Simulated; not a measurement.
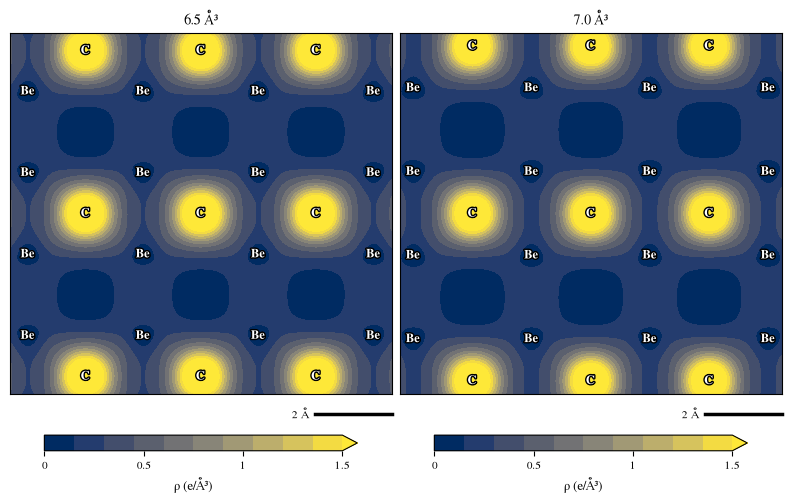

Be$_{2}$C. The valence charge density (pseudo) of cells scaled evenly to different volumes (given per atom above each panel), on the (101̄) plane of each (indices in the axes of the cell below), at one length scale and on one colour scale.

Method: Kohn-Sham DFT of a periodic cell, PBE, built-in PAW.

Core electrons are frozen (PAW), and the valence fields are smoothed inside the atomic spheres.

The largest cell:

```yaml
crystal:
  lattice:
    - [0.00000, 2.19349, 2.19349]
    - [2.19349, 0.00000, 2.19349]
    - [2.19349, 2.19349, 0.00000]
  atoms:
    - { symbol: C, position: [0.00000, 0.00000, 0.00000] }
    - { symbol: Be, position: [0.75000, 0.75000, 0.75000] }
    - { symbol: Be, position: [0.25000, 0.25000, 0.25000] }
```

| volume (Å³/atom) | Be–C contact in the plane (Å) | ρ at its midpoint (e/Å³) | pressure (GPa) | gap on the mesh (eV) | 
| --- | --- | --- | --- | --- |
| 6.49 | 1.850 | 0.650 | 8.6 | 1.28 | 
| 6.90 | 1.887 | ? | ? | ? | 
| 7.04 | 1.900 | 0.596 | −7.6 | 1.25 | 

### What values belong in the row with question marks?

Over the known rows ln ρ falls by 1.73 per Å of Be–C distance (the line through the two), which gives 0.610 e/Å³ at 1.887 Å; the calculation gives 0.609 e/Å³. For the pressure, a straight line in volume between the neighbouring rows gives −3.5 GPa; the calculation gives −4.1, lower because pressure rises ever faster on compression. For the gap on the mesh, a straight line in volume between the neighbouring rows gives 1.26 eV; the calculation gives 1.26.

Time and hardware: 3 timed runs behind this (PBE single point; inputs of 3 atoms) took 0.89 to 1.1 s of wall time each, on one thread of Intel Xeon at 2.3 GHz. Launch command: `dft run input.yaml --threads 1 --pin off --max-ram 3584MiB --backend cpu --events-out ev --progress --plain --runs-dir out`. The hosts were shared, and the program was a development build.
